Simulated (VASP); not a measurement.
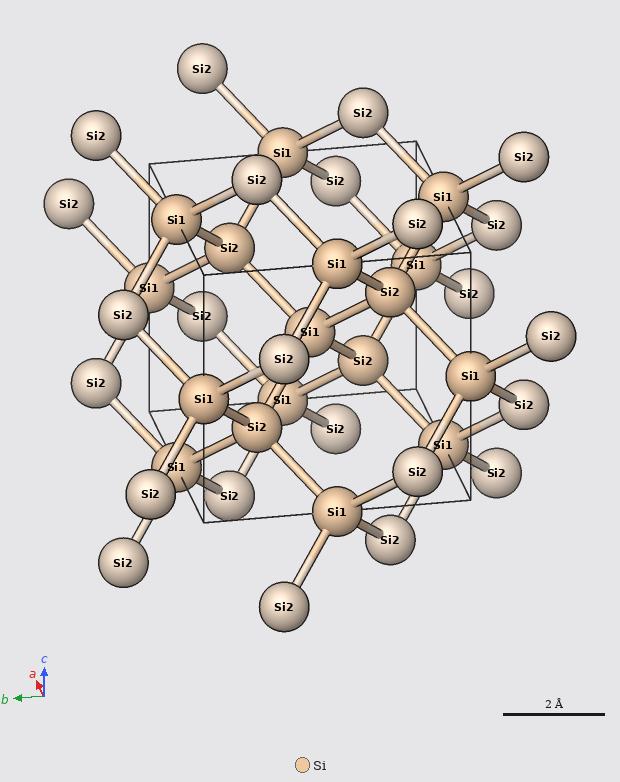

Figure 1. The structure as given in the input (ball-and-stick view of the cell 4 times as large as that of the calculation, set on its symmetry axes, seen at an oblique angle; neighbours outside the cell are drawn fainter; atoms are numbered from 1 in the order of the input).

## What a change does: geometry relaxation on Si

System: Si (Fd-3m, 2 atoms in the cell).
Method of the first run: Kohn-Sham DFT of a periodic cell, PBE with D4, VASP PAW PBE potentials, recommended, no spin polarisation (VASP 6.6.1).

The structure derives from a Materials Project entry. 

**INCAR, the first run**
```
PREC     = Accurate       # precision mode
ENCUT    = 600            # plane-wave cutoff, eV
EDIFF    = 1E-7           # SCF threshold, eV
ISMEAR   = -1             # smearing method
SIGMA    = 0.05           # smearing width, eV
LREAL    = F              # projectors in reciprocal space
LASPH    = T              # aspherical terms in the spheres
NELM     = 60             # most SCF steps
ALGO     = Normal         # electronic algorithm
ISIF     = 3              # what is computed and relaxed
LWAVE    = F              # write WAVECAR
LCHARG   = F              # write CHGCAR
GGA      = PE             # functional
IVDW     = 13             # dispersion correction
IBRION   = 2              # ionic algorithm
NSW      = 40             # ionic steps
EDIFFG   = -0.005         # ionic threshold
```

**KPOINTS, the first run**
```
Automatic mesh
0
Gamma
  8 8 8
```

**POSCAR, the first run**
```
Si
1.0
    0.0000000000      2.7218511865      2.7218511865
    2.7218511865      0.0000000000      2.7218511865
    2.7218511865      2.7218511865      0.0000000000
Si
2
Direct
    0.5000000000      0.5000000000      0.5000000000
    0.7500000000      0.7500000000      0.7500000000
```

Launched with:
```bash
cat potpaw_PBE.64/Si/POTCAR > POTCAR
mpirun -np 1 vasp_std > vasp.out
```

Hardware: 1 thread of Intel Xeon (Sapphire Rapids), 176 GiB of memory available, shared host.

**OSZICAR and lines of OUTCAR (the first run)**
```
N       E                     dE             d eps       ncg     rms          rms(c)
DAV:   1     0.114694191740E+02    0.11469E+02   -0.37122E+03   464   0.911E+02
DAV:   2    -0.107341326313E+02   -0.22204E+02   -0.21602E+02   744   0.915E+01
DAV:   3    -0.110193988963E+02   -0.28527E+00   -0.28527E+00   584   0.134E+01
DAV:   4    -0.110207154048E+02   -0.13165E-02   -0.13165E-02   768   0.103E+00
DAV:   5    -0.110207164919E+02   -0.10872E-05   -0.10871E-05   592   0.248E-02    0.484E+00
DAV:   6    -0.108986008508E+02    0.12212E+00   -0.80482E-02   568   0.149E+00    0.296E+00
DAV:   7    -0.108427011076E+02    0.55900E-01   -0.15275E-01   584   0.218E+00    0.185E-01
[...]
DAV:   7    -0.108297083065E+02   -0.48754E-07   -0.64930E-08   376   0.221E-03
   2 F= -.11504073E+02 E0= -.11504054E+02  d E =-.128981E-02
       N       E                     dE             d eps       ncg     rms          rms(c)
DAV:   1    -0.108375642879E+02   -0.78560E-02   -0.19187E-02   552   0.799E-01    0.135E-01
DAV:   2    -0.108372353025E+02    0.32899E-03   -0.28043E-04   584   0.118E-01    0.826E-02
DAV:   3    -0.108370592017E+02    0.17610E-03   -0.35676E-04   536   0.970E-02    0.266E-02
DAV:   4    -0.108370589012E+02    0.30053E-06   -0.37222E-06   592   0.176E-02    0.233E-02
DAV:   5    -0.108370564052E+02    0.24960E-05   -0.87465E-07   528   0.709E-03    0.482E-03
DAV:   6    -0.108370564903E+02   -0.85107E-07   -0.10116E-08   312   0.101E-03
   3 F= -.11505136E+02 E0= -.11505120E+02  d E =-.235296E-02
[... from OUTCAR:]
  energy without entropy =      -10.83702505  energy(sigma->0) =      -10.83704077
 E-fermi :   6.1809     XC(G=0):  -9.4360     alpha+bet :-12.0654
  external pressure =        0.08 kB  Pullay stress =        0.00 kB
  free  energy   TOTEN  =       -11.5051356955 eV
  energy  without entropy=      -11.5051042569  energy(sigma->0) =      -11.50511998
```

For the second run the input was changed thus:
```diff
+EDIFF    = 1E-6           # SCF threshold, eV
+IVDW     = 202            # dispersion correction
-EDIFF    = 1E-7           # SCF threshold, eV
-IVDW     = 13             # dispersion correction
-Automatic mesh
+k-points
```

How does the second run compare with the first run?

The total energies belong to different models, so their difference says nothing on which is more stable or more accurate. The volume per atom goes from 19.88 to 20.02 Å³. The SCF takes 22 iterations over all geometry steps against 26. On the same kind of shared host the second run took about 1.8 times as long.

**OSZICAR and lines of OUTCAR (the second run)**
```
N       E                     dE             d eps       ncg     rms          rms(c)
DAV:   1     0.114694191740E+02    0.11469E+02   -0.37122E+03   464   0.911E+02
DAV:   2    -0.107341326313E+02   -0.22204E+02   -0.21602E+02   744   0.915E+01
DAV:   3    -0.110193988963E+02   -0.28527E+00   -0.28527E+00   584   0.134E+01
DAV:   4    -0.110207154048E+02   -0.13165E-02   -0.13165E-02   768   0.103E+00
DAV:   5    -0.110207164919E+02   -0.10872E-05   -0.10871E-05   592   0.248E-02    0.484E+00
DAV:   6    -0.108986008508E+02    0.12212E+00   -0.80482E-02   568   0.149E+00    0.296E+00
DAV:   7    -0.108427011076E+02    0.55900E-01   -0.15275E-01   584   0.218E+00    0.185E-01
[...]
DAV:   1    -0.108416750608E+02   -0.31227E-02   -0.64437E-03   552   0.464E-01    0.726E-02
DAV:   2    -0.108415644228E+02    0.11064E-03   -0.92216E-05   584   0.679E-02    0.442E-02
DAV:   3    -0.108415037481E+02    0.60675E-04   -0.11824E-04   536   0.557E-02    0.155E-02
DAV:   4    -0.108415035243E+02    0.22376E-06   -0.11915E-06   496   0.100E-02
   3 F= -.11370408E+02 E0= -.11370394E+02  d E =-.556221E-03
       N       E                     dE             d eps       ncg     rms          rms(c)
DAV:   1    -0.108411795230E+02    0.32423E-03   -0.96201E-05   544   0.572E-02    0.790E-03
DAV:   2    -0.108411781487E+02    0.13743E-05   -0.13857E-06   536   0.843E-03    0.478E-03
DAV:   3    -0.108411777886E+02    0.36008E-06   -0.16947E-06   352   0.673E-03
   4 F= -.11370398E+02 E0= -.11370384E+02  d E =-.546442E-03
[... from OUTCAR:]
  energy without entropy =      -10.84114954  energy(sigma->0) =      -10.84116366
 E-fermi :   6.1139     XC(G=0):  -9.4077     alpha+bet :-11.9787
  external pressure =       -0.01 kB  Pullay stress =        0.00 kB
  free  energy   TOTEN  =       -11.3703980756 eV
  energy  without entropy=      -11.3703698266  energy(sigma->0) =      -11.37038395
```

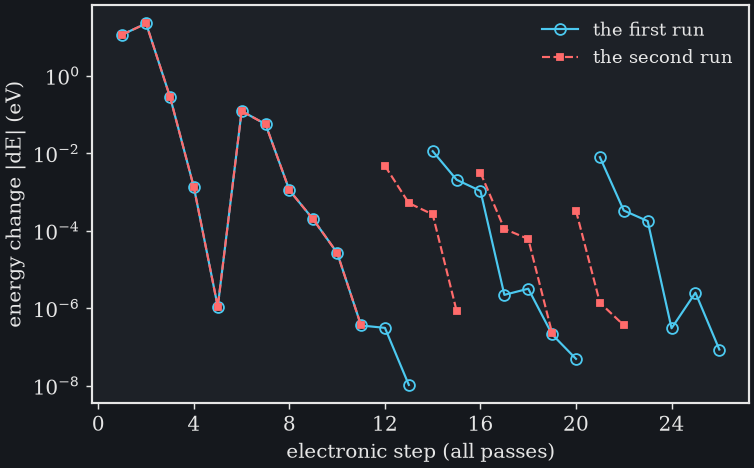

Figure 2. Convergence of the two runs: energy change |dE| against the electronic step. A break in a curve parts two SCF passes. The first run takes 26 steps in all, and the second run takes 22.

**The two runs side by side**

```csv
quantity,the first run,the second run
outcome,converged,converged
free energy per atom (eV),−5.7526,−5.6852
gap on the mesh (eV),0.60,0.62
pressure (GPa),0.01,0.00
volume per atom (Å³),19.88,20.02
largest force (eV/Å),0.000,0.000
SCF iterations,26,22
irreducible k-points,29,29
```

Of two timed runs behind this (inputs of 2 atoms), the shorter took 30 s of wall time and the longer 54 s, on one MPI rank of Intel Xeon Platinum 8488C (Sapphire Rapids). Among them: PBE+D4 cell relaxation, 30 s. The machines were shared with other jobs, which can slow a run.
